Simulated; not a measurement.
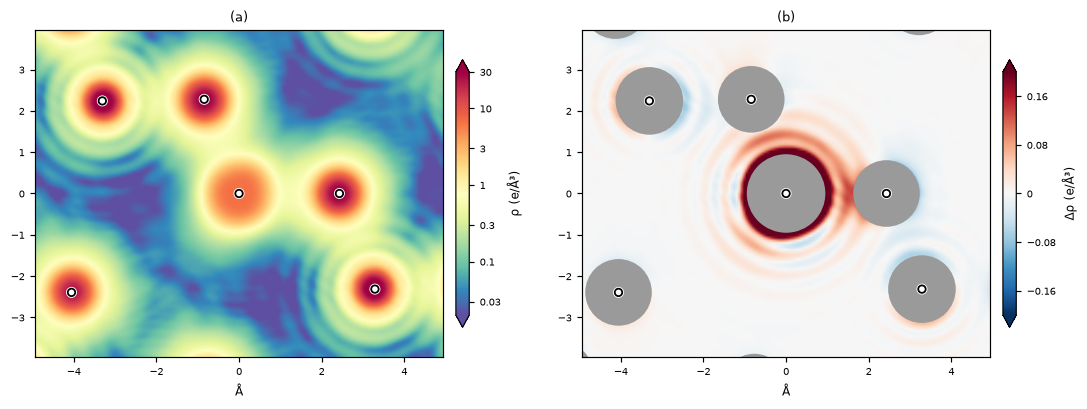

A point defect in GaAs, in a 48-site supercell (relaxed): (a) valence pseudo-density and (b) its difference from the perfect crystal, on a plane through the defect site (centre) and two of its neighbours; periodic copies of the defect may show near the edges. Circles mark nuclei; grey discs cover the cores in (b).

Host space group P6_3mc; k mesh 2×2×2, Gaussian smearing of 0.05 eV; spin-polarised. The host cell comes from a database of computed structures, not from a measurement. The defect started at one place with small seeded moments; other sites and spin states weren't tried.

Method: DFT PBE, scalar-relativistic, plane waves, PAW.

> Which defect is it: an arsenic vacancy, interstitial H or Mo on a gallium site?

Mo on a gallium site: the site holds an atom whose density differs from that of its host twins. Counted by group (filled d shells left out), the cell holds 3 valence electrons more than the perfect one, and a moment of 1.0 μB.

Run times: 9.7 min (neutral defect) and 50 s (perfect supercell), on 8 threads of Arm Neoverse N1 (shared host).
